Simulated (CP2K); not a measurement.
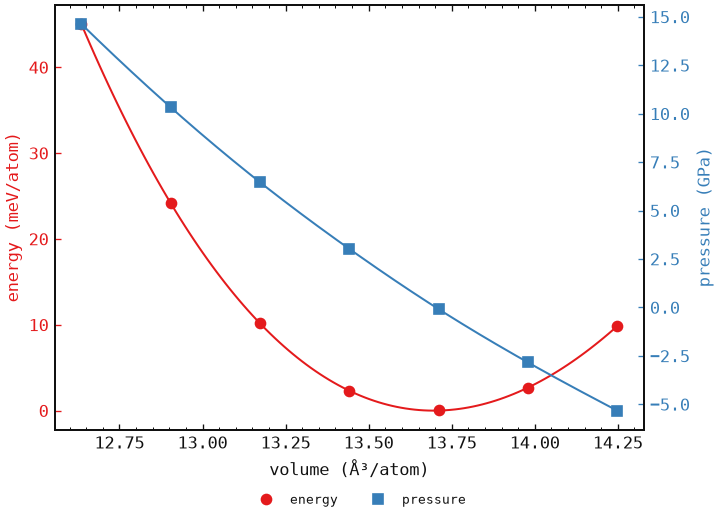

Caption: Energy and pressure against volume for FeS₂, space group Pnnm (No. 58).

A third-order Birch–Murnaghan fit gives V0 = 13.70 Å³/atom, B0 = 152 GPa and B′ = 4.4. The energy is 45.03 meV/atom at volume 12.64 Å³/atom and 9.87 meV/atom at 14.25 Å³/atom; the lowest computed point is at volume 13.71 Å³/atom (0.10 meV/atom), and no other minimum shows. The pressure falls from 14.63 GPa at volume 12.64 Å³/atom to −5.33 GPa at 14.25 Å³/atom, and changes sign near 13.70 Å³/atom.

Calculation (CP2K 2026.2): DFT in Gaussian orbitals with a plane-wave density, collinear spins; energies at scaled volumes of the given cell, shape and fractions fixed, counted from the fit's minimum, third-order Birch-Murnaghan fit. Level: PBE, collinear spin.

k mesh 6×5×8; occupations Fermi–Dirac; smearing width 0.05 eV; potentials GTH PBE with UZH TZVP basis; density cutoff 6803 eV; program settings ngrids 4, basis sets Fe TZVP-MOLOPT-PBE-GTH-q16, basis sets S TZVP-MOLOPT-PBE-GTH-q6, cutoff ry 500 Ry, rel cutoff ry 60 Ry.

Cell as given: a = 4.440 Å, b = 5.390 Å, c = 3.370 Å, α = 90.00°, β = 90.00°, γ = 90.00°; 6 atoms.

Keep in mind: the atomic fractions, and in a volume scan the shape, are frozen while scaling, which makes layered, chain and framework solids too stiff.

Time and hardware: the PBE equation of state behind this (6 atoms in its input) took 4.9 min on 3 threads of Intel Xeon 6975P-C (Granite Rapids). The host was shared with other jobs.
